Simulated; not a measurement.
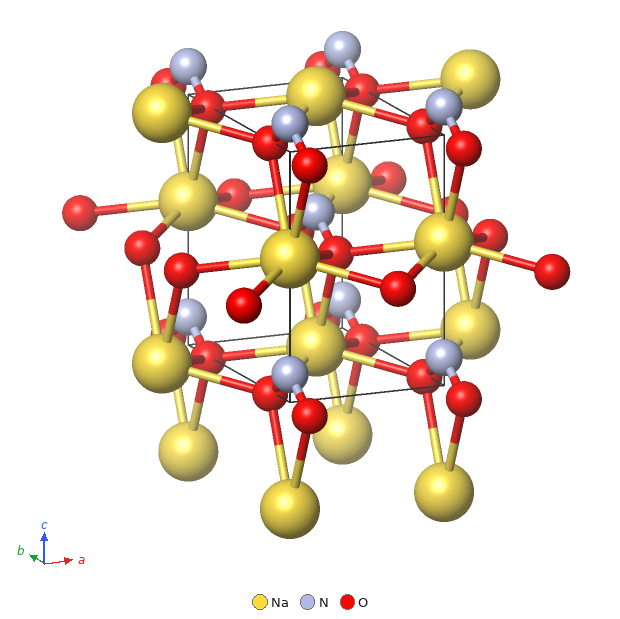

The figure gives a ball-and-stick picture of the atoms, viewed slightly off an axis. The box is the conventional unit cell; atoms on or close to its faces, edges and corners are drawn wherever they repeat. Atoms of adjacent cells appear where they bond to atoms in the box.

NaNO2, space group Imm2 (No. 44), a = 3.659 Å, b = 5.475 Å, c = 5.616 Å, α = 90.00°, β = 90.00°, γ = 90.00°. The structure was taken from a structure as deposited in the Crystallography Open Database. Earlier steps of the study may have refined or changed the cell and positions. An electronic-structure calculation with the program was run on it.

This one geometry was computed with an electronic-structure code (DFT, plane waves, PAW) at three levels of theory: r2SCAN, PBEsol and PBE.

### Which level gives the highest pressure at this volume, and what does that say about its equilibrium volume?

Highest: PBE (0.0 GPa), which points to the largest equilibrium volume. Lowest, with the smallest volume: r2SCAN (-3.1 GPa). Levels within 0.5 GPa of each other can't be told apart.

### How does the band gap change with the level of theory?

PBEsol: a gap of 2.47 eV, indirect; PBE: a gap of 2.50 eV, indirect; r2SCAN: a gap of 2.90 eV, indirect.

### Collect the results in a table.

| level | cutoff (eV) | k-mesh of the run's cell | gap (eV) | pressure (GPa) |
| --- | --- | --- | --- | --- |
| r2SCAN | 500 | 8×8×8 | 2.90 | -3.1 |
| PBEsol | 420 | 8×8×8 | 2.47 | -2.2 |
| PBE | 420 | 8×8×8 | 2.50 | 0.0 |

Gaps are taken on the k-mesh, the band path or extra points of each run.

Wall time of the runs with 4 atoms in the input: PBE single point, 2.1 min; PBEsol single point, 2.2 min; r2SCAN single point, 2.9 min. They ran on one thread of Intel Xeon Platinum 8259CL (Skylake/Cascade Lake). Launch command: `dft run input.yaml --threads 1 --pin off --max-ram 2560MiB --backend cpu --events-out ev --progress --plain --runs-dir out`. Each time covers all that its run computed. The hosts were shared with other jobs. The program was a development build.
